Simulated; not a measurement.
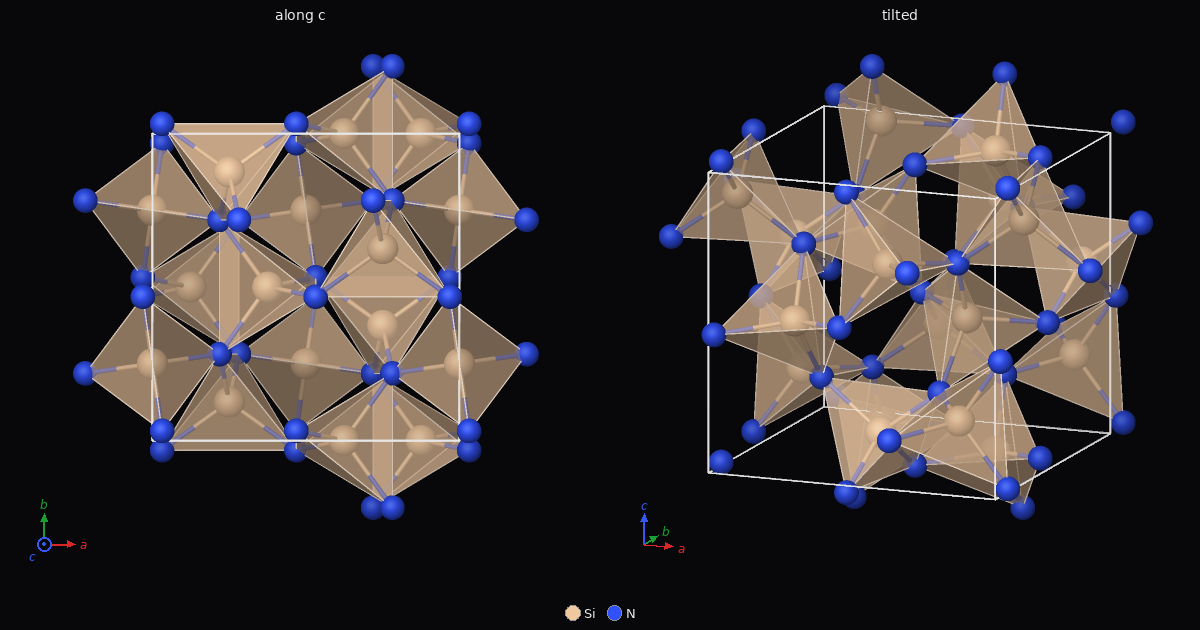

Crystal structure, polyhedral style, seen along the c axis and slightly off an axis. The conventional unit cell is drawn as a box. Some atoms of the next cells are drawn as well.

Si3N4, space group I-43d (No. 220), a = 6.47 Å, b = 6.47 Å, c = 6.47 Å, α = 90.00°, β = 90.00°, γ = 90.00°.

Electronic-structure method: DFT PBEsol, scalar-relativistic, plane waves, PAW. Parameters: an energy cutoff of 420 eV, k-points about 0.23 Å⁻¹ apart, Gaussian smearing of 0.02 eV, no spin polarisation.

> What is the electronic character?

An insulator at this level, with a gap of 3.94 eV on the k-mesh (the true edges may lie between mesh points, so the gap can be somewhat smaller).

The initial geometry was a structure as deposited in the Crystallography Open Database. The atoms were relaxed in a fixed cell with DFT PBEsol, scalar-relativistic, plane waves, PAW.

Run time: the PBEsol relaxation behind this (14 atoms in its input) needed 3.8 s of wall time on 4 threads of virtual AMD Turin (Zen 5), with a peak memory of 0.52 GiB. The host was shared with other jobs. The program was a development build.
